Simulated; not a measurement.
**Mg$_{8}$CuO$_{8}$ (charge +1): nudged elastic band (part 3 of 3)**

Continued. System: Mg$_{8}$CuO$_{8}$ (defect cell, 17 atoms in the cell, total charge +1). Method: DFT PBEsol, scalar-relativistic, plane waves, PAW, PAW set soft_1, no spin polarisation; cutoff 420 eV, 2×2×2 k-mesh, Gaussian smearing of 0.05 eV. The structure derives from an entry of the Crystallography Open Database. It belongs to a series of runs on one base structure; here: band between the two ends.

Geometry of the input (Å; fractional positions):
```
0.0000  4.3520  4.3520
4.3520  0.0000  4.3520
4.3520  4.3520  0.0000
Mg -0.0499  0.0168  0.0164
O  0.2529  0.2491  0.2488
Mg 0.0017  -0.0045  0.5013
O  0.2442  0.2680  0.7438
Mg 0.0017  0.5015  -0.0048
O  0.2442  0.7441  0.2677
Mg 0.0017  0.5016  0.5013
O  0.2442  0.7441  0.7438
Mg 0.5169  0.0168  0.0165
O  0.7493  0.2491  0.2489
Mg 0.5169  0.0168  0.4496
O  0.7492  0.2491  0.7525
Mg 0.5169  0.4499  0.0165
O  0.7493  0.7528  0.2488
Mg 0.4956  0.5016  0.5013
O  0.7681  0.7440  0.7438
Cu 0.3753  0.8751  0.8747
```

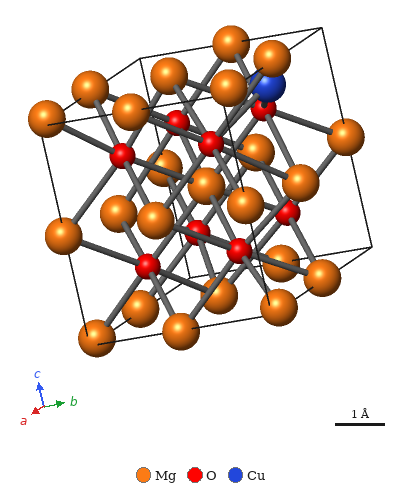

Figure 1. The input geometry (ball-and-stick view of the cell of the calculation, seen slightly off an axis).

## Output, continued
```
  k-point 1: bands = ["-102.3810", "-64.5544", "-64.5037", "-63.8128", "-63.8127", "-63.7861", "-63.7860", "-63.5751", "-63.5724", "-60.2814", "-59.9005", "-59.6893", "-31.8757", "-31.5212", "-31.4326", "-31.4127", "-31.3756", "-31.3694", "-30.7992", "-30.7981", "-30.7684", "-30.7672", "-30.7598", "-30.7587", "-30.7567", "-30.7556", "-30.7321", "-30.7309", "-30.7200", "-30.7197", "-30.5461", "-30.5436", "-30.5366", "-30.5349", "-30.5297", "-30.4998", "-8.6410", "-8.5650", "-8.1901", "-8.1330", "-7.4429", "-7.4350", "-7.1987", "-7.1862", "3.8415", "3.9272", "4.2434", "4.3115", "4.4095", "4.4425", "4.5917", "5.0641", "5.1296", "5.3352", "5.7255", "5.9254", "6.1368", "6.2135", "6.3595", "6.4927", "6.6228", "6.8215", "6.8685", "6.9149", "7.2814", "7.3740", "7.5176", "7.6066", "7.8052", "7.9090", "8.1403", "8.5354", "9.2353", "14.0368", "14.1504", "15.1138", "15.9415", "16.1372", "16.6696", "17.3046", "17.3664", "17.8485", "17.8833", "17.9264", "18.8284", "19.1145", "19.3605", "19.6191", "19.6897", "19.8232"]
  k-point 2: bands = ["-102.3810", "-64.5604", "-64.4976", "-63.8128", "-63.8127", "-63.7861", "-63.7860", "-63.5747", "-63.5729", "-60.2816", "-59.9005", "-59.6893", "-31.8623", "-31.5350", "-31.4332", "-31.4131", "-31.3754", "-31.3690", "-30.7992", "-30.7988", "-30.7693", "-30.7690", "-30.7613", "-30.7609", "-30.7525", "-30.7524", "-30.7268", "-30.7267", "-30.7249", "-30.7247", "-30.5454", "-30.5441", "-30.5338", "-30.5316", "-30.5197", "-30.5158", "-8.8015", "-8.5590", "-8.0723", "-8.0385", "-7.4602", "-7.4243", "-7.2060", "-7.2002", "3.0776", "3.9169", "4.2410", "4.3021", "4.3474", "4.6380", "4.8614", "4.9833", "5.2992", "5.8381", "5.8514", "5.9325", "6.2157", "6.2635", "6.2736", "6.4145", "6.4614", "6.6501", "6.7566", "6.9682", "7.0779", "7.5314", "7.6822", "7.7392", "7.8326", "7.8714", "8.3202", "8.6508", "8.9755", "13.8832", "13.9394", "15.2151", "16.2088", "16.2428", "16.7320", "16.8233", "16.8426", "17.3781", "18.2295", "18.5189", "18.7904", "18.7937", "19.1418", "19.4877", "19.9647", "20.0393"]
  k-point 7: bands = ["-102.3810", "-64.5604", "-64.4976", "-63.8128", "-63.8127", "-63.7861", "-63.7860", "-63.5747", "-63.5729", "-60.2816", "-59.9005", "-59.6893", "-31.8623", "-31.5350", "-31.4332", "-31.4131", "-31.3754", "-31.3690", "-30.7992", "-30.7988", "-30.7693", "-30.7690", "-30.7613", "-30.7609", "-30.7525", "-30.7524", "-30.7268", "-30.7267", "-30.7249", "-30.7247", "-30.5454", "-30.5441", "-30.5338", "-30.5316", "-30.5197", "-30.5158", "-8.8014", "-8.5591", "-8.0723", "-8.0385", "-7.4598", "-7.4247", "-7.2065", "-7.1997", "3.0776", "3.9168", "4.2412", "4.3018", "4.3477", "4.6377", "4.8613", "4.9833", "5.2992", "5.8381", "5.8515", "5.9327", "6.2159", "6.2638", "6.2740", "6.4145", "6.4611", "6.6502", "6.7568", "6.9680", "7.0773", "7.5312", "7.6825", "7.7389", "7.8328", "7.8711", "8.3202", "8.6508", "8.9757", "13.8832", "13.9394", "15.2154", "16.2090", "16.2424", "16.7323", "16.8229", "16.8428", "17.3777", "18.2295", "18.5189", "18.7904", "18.7938", "19.1419", "19.4876", "19.9647", "20.0389"]
this run last wrote the band of iteration 8 to [file]
--- NEB band (5 images, 8 band iterations, 485 SCF iterations) ---
  forward barrier  = 0.537949 eV
  backward barrier = 0.537824 eV
  lagrangian_above_aufbau_ev (what the smearing adds, to first order; not taken off the barriers): saddle image +0.000000 eV, end points -0.000000 and -0.000000 eV
  climbing image's point = of a kind that is not told: the force calls were inconclusive, a negative curvature could not be distinguished from the path's own, the only one lies far off the path, or fixed occupations may fill a level only in part (lowest curvatures found: -2.81 and -0.06 eV/Å²)
  energies are F+E_penalty+E_count in eV, relative to image 0
  image     s (Å)  Δ vs image 0  max|band force component| (eV/Å)
      0    0.0000      0.000000                                 —
      1    0.6546      0.175100                          2.490e-2
  *   2    1.3091      0.537949                          2.736e-2
      3    1.9629      0.175643                          2.598e-2
      4    2.6167      0.000125                                 —
  climbing-image geometry (image 2):
  cell:  # Å, volume = 164.8529 Å³
    - [0.0, 4.352, 4.352]
    - [4.352, 0.0, 4.352]
    - [4.352, 4.352, 0.0]
  atoms:
    - { symbol: Mg, position: [0.0067659443135309645, -0.006064919502326908, 0.005332615265931245] }
    - { symbol: O, position: [0.23878961011267652, 0.25014387230580903, 0.26105959330174383] }
    - { symbol: Mg, position: [-0.00012856840593007332, 0.0042998377079796375, 0.49997863353296884] }
    - { symbol: O, position: [0.2601957504730933, 0.24542686587786589, 0.7589286150570144] }
    - { symbol: Mg, position: [-0.006352290458013776, 0.5057609755322576, -0.005334262673474921] }
    - { symbol: O, position: [0.20784549491632204, 0.7499947494192762, 0.2919962097248849] }
    - { symbol: Mg, position: [1.825224069768039e-5, 0.49558929491269527, 0.4998062195212787] }
    - { symbol: O, position: [0.2599186691689405, 0.7354006337684214, 0.7587454696133098] }
    - { symbol: Mg, position: [0.5029627891661286, 0.07275069359627012, -0.003077836445511406] }
    - { symbol: O, position: [0.7410836906029633, 0.25424046044924975, 0.239912254421089] }
    - { symbol: Mg, position: [0.5051607445805045, -0.005749785323413165, 0.5061999249744741] }
    - { symbol: O, position: [0.7649574963027835, 0.2501357642030958, 0.7348920238817831] }
    - { symbol: Mg, position: [0.5029336275747041, 0.4274603304918803, -0.0031401031090892983] }
    - { symbol: O, position: [0.7409181476616422, 0.7646969896016695, 0.23965189038243584] }
    - { symbol: Mg, position: [0.49449431900706153, 0.5061818529623762, 0.49308178540254355] }
    - { symbol: O, position: [0.7850944147904827, 0.7497675637011901, 0.7147500732905345] }
    - { symbol: Cu, position: [0.4956815579524132, 0.7501146502957039, 1.0041329238580836] }
```

## The last band as extended XYZ (Å, eV, eV/Å)
```
17
Lattice="0.0000 4.3520 4.3520 4.3520 0.0000 4.3520 4.3520 4.3520 0.0000" Properties=species:S:1:pos:R:3:forces:R:3 image=0 energy=-26399.47238
Mg    0.1445   -0.1457   -0.1443    0.0028  -0.0015  -0.0028
O     2.1671    2.1836    2.1850    0.0048  -0.0038  -0.0051
Mg    2.1619    2.1890   -0.0123   -0.0076   0.0067  -0.0082
O     4.4033    4.2997    2.2289   -0.0040   0.0041  -0.0042
Mg    2.1621   -0.0134    2.1900   -0.0082  -0.0081   0.0083
O     4.4031    2.2278    4.3010   -0.0054  -0.0054   0.0054
Mg    4.3644    2.1890    2.1902    0.0081   0.0069   0.0079
O     6.4752    4.2997    4.3009    0.0041   0.0040   0.0040
Mg    0.1446    2.3213    2.3225    0.0024   0.0024   0.0017
O     2.1671    4.3438    4.3449    0.0050   0.0042   0.0051
Mg    2.0295    4.2060    2.3226   -0.0034  -0.0029   0.0035
O     4.3592    6.5357    4.3449   -0.0051  -0.0043   0.0053
Mg    2.0296    2.3213    4.2075   -0.0016   0.0024  -0.0025
O     4.3592    4.3438    6.5371   -0.0048   0.0042  -0.0052
Mg    4.3645    4.3384    4.3396    0.0068  -0.0065  -0.0071
O     6.4751    6.5800    6.5810    0.0044  -0.0042  -0.0044
Cu    7.6148    5.4396    5.4414    0.0018   0.0019  -0.0018
17
Lattice="0.0000 4.3520 4.3520 4.3520 0.0000 4.3520 4.3520 4.3520 0.0000" Properties=species:S:1:pos:R:3:forces:R:3 image=1 energy=-26399.29728
Mg    0.0549   -0.0395   -0.0555    0.0487  -0.0534  -0.0398
O     2.2054    2.1956    2.1460   -0.0249   0.0376   0.0269
Mg    2.1851    2.1586    0.0101   -0.0187   0.0165  -0.0027
O     4.3626    4.4047    2.1906   -0.0023  -0.0090  -0.0058
Mg    2.1735   -0.0724    2.1775   -0.0137   0.0256   0.0021
O     4.5027    2.1763    4.1978   -0.0265   0.0174   0.0360
Mg    4.3400    2.1577    2.1649    0.0026   0.0271   0.0174
O     6.5129    4.4048    4.3410    0.0072  -0.0078   0.0037
Mg    0.2560    2.3144    2.4480   -0.0315   0.1532  -0.0594
O     2.1594    4.2989    4.3380    0.0120   0.0508   0.0113
Mg    2.1229    4.3129    2.2277   -0.0347  -0.0567   0.0453
O     4.3121    6.5489    4.3922    0.0290   0.0375  -0.0277
Mg    1.9085    2.3077    4.0990    0.0554   0.1686   0.0319
O     4.3643    4.2997    6.5432   -0.0092   0.0585  -0.0102
Mg    4.3496    4.2739    4.3535    0.0006   0.0082  -0.0128
O     6.3879    6.5271    6.6652    0.0161   0.0153  -0.0065
Cu    7.6285    5.9304    5.4345   -0.0103  -0.4893  -0.0095
17
Lattice="0.0000 4.3520 4.3520 4.3520 0.0000 4.3520 4.3520 4.3520 0.0000" Properties=species:S:1:pos:R:3:forces:R:3 image=2 energy=-26398.93443
Mg   -0.0032    0.0527    0.0031   -0.0024   0.0135  -0.0003
O     2.2248    2.1753    2.1278   -0.0270  -0.0002   0.0174
Mg    2.1946    2.1753    0.0182   -0.0196  -0.0004   0.0073
O     4.3710    4.4352    2.2005    0.0062   0.0023   0.0033
Mg    2.1779   -0.0509    2.1734   -0.0002   0.0145  -0.0020
O     4.5347    2.1753    4.1685   -0.0150  -0.0002   0.0141
Mg    4.3320    2.1752    2.1569   -0.0011   0.0000   0.0192
O     6.5025    4.4332    4.3316   -0.0002   0.0087  -0.0022
Mg    0.3032    2.1755    2.5055    0.0223   0.0005  -0.0045
O     2.1506    4.2693    4.3317   -0.0004  -0.0086  -0.0024
Mg    2.1780    4.4014    2.1734   -0.0008  -0.0147  -0.0007
O     4.2868    6.5273    4.4177    0.0085  -0.0002  -0.0203
Mg    1.8466    2.1751    4.0491    0.0052   0.0006  -0.0177
O     4.3709    4.2674    6.5524    0.0064  -0.0019   0.0035
Mg    4.3488    4.2979    4.3549   -0.0037  -0.0138   0.0003
O     6.3736    6.5273    6.6797   -0.0055  -0.0003   0.0118
Cu    7.6345    6.5272    5.4217    0.0274   0.0003  -0.0268
17
Lattice="0.0000 4.3520 4.3520 4.3520 0.0000 4.3520 4.3520 4.3520 0.0000" Properties=species:S:1:pos:R:3:forces:R:3 image=3 energy=-26399.29674
Mg   -0.0022    0.0768    0.0005   -0.0010  -0.0095  -0.0100
O     2.2056    2.1551    2.1451   -0.0251  -0.0385   0.0275
Mg    2.1852    2.1920    0.0092   -0.0165  -0.0154  -0.0012
O     4.3644    4.4031    2.1903   -0.0085  -0.0585  -0.0095
Mg    2.1232    0.0376    2.2266   -0.0371   0.0587   0.0467
O     4.5029    2.1743    4.1968   -0.0276  -0.0165   0.0369
Mg    4.3402    2.1928    2.1641    0.0011  -0.0247   0.0153
O     6.5115    4.4037    4.3371    0.0114  -0.0506   0.0107
Mg    0.2563    2.0365    2.4473   -0.0299  -0.1562  -0.0574
O     2.1610    4.2978    4.3400    0.0080   0.0070   0.0046
Mg    2.1735    4.4231    2.1767   -0.0108  -0.0265   0.0005
O     4.3121    6.5058    4.3914    0.0298  -0.0385  -0.0282
Mg    1.9085    2.0429    4.0981    0.0537  -0.1700   0.0307
O     4.3627    4.2978    6.5418   -0.0032   0.0084  -0.0066
Mg    4.4068    4.3900    4.2958    0.0501   0.0555  -0.0422
O     6.3879    6.5275    6.6644    0.0170  -0.0144  -0.0076
Cu    7.6287    7.1234    5.4336   -0.0114   0.4897  -0.0101
17
Lattice="0.0000 4.3520 4.3520 4.3520 0.0000 4.3520 4.3520 4.3520 0.0000" Properties=species:S:1:pos:R:3:forces:R:3 image=4 energy=-26399.47226
Mg    0.0142    0.0138   -0.0154   -0.0160  -0.0142   0.0164
O     2.1680    2.1674    2.1827   -0.0053  -0.0042   0.0056
Mg    2.1609    2.1605   -0.0152    0.0134   0.0148   0.0143
O     4.3591    4.3586    2.1830    0.0043   0.0049   0.0047
Mg    2.0298    0.1448    2.3211    0.0083  -0.0102  -0.0091
O     4.4033    2.1234    4.2996    0.0087  -0.0094  -0.0090
Mg    4.3661    2.1603    2.1900   -0.0151   0.0159  -0.0141
O     6.5199    4.3585    4.3437   -0.0050   0.0054  -0.0044
Mg    0.1456    2.0291    2.3216   -0.0120   0.0099  -0.0133
O     2.1241    4.4024    4.3001   -0.0112   0.0107  -0.0117
Mg    2.1607    4.3658    2.1901    0.0165  -0.0152  -0.0160
O     4.3588    6.5195    4.3439    0.0057  -0.0047  -0.0053
Mg    2.0286    2.0284    4.2046    0.0138   0.0113   0.0125
O     4.4022    4.4018    6.5782    0.0126   0.0119   0.0121
Mg    4.4973    4.4970    4.2056   -0.0102  -0.0125   0.0093
O     6.4758    6.4755    6.5790   -0.0100  -0.0109   0.0097
Cu    7.6148    7.6138    5.4386    0.0014  -0.0035  -0.0017
```

The PBEsol path search behind this (17 atoms in its input) took 6.5 min (wall time) on one thread of Intel Xeon Platinum 8259CL (Skylake/Cascade Lake), with a peak memory of 0.75 GiB. Command: `dft run input.yaml --threads 1 --pin off --max-ram 3072MiB --backend cpu --events-out ev --progress --plain --runs-dir out`. The host was shared, so the time is rough. The program was a development build.
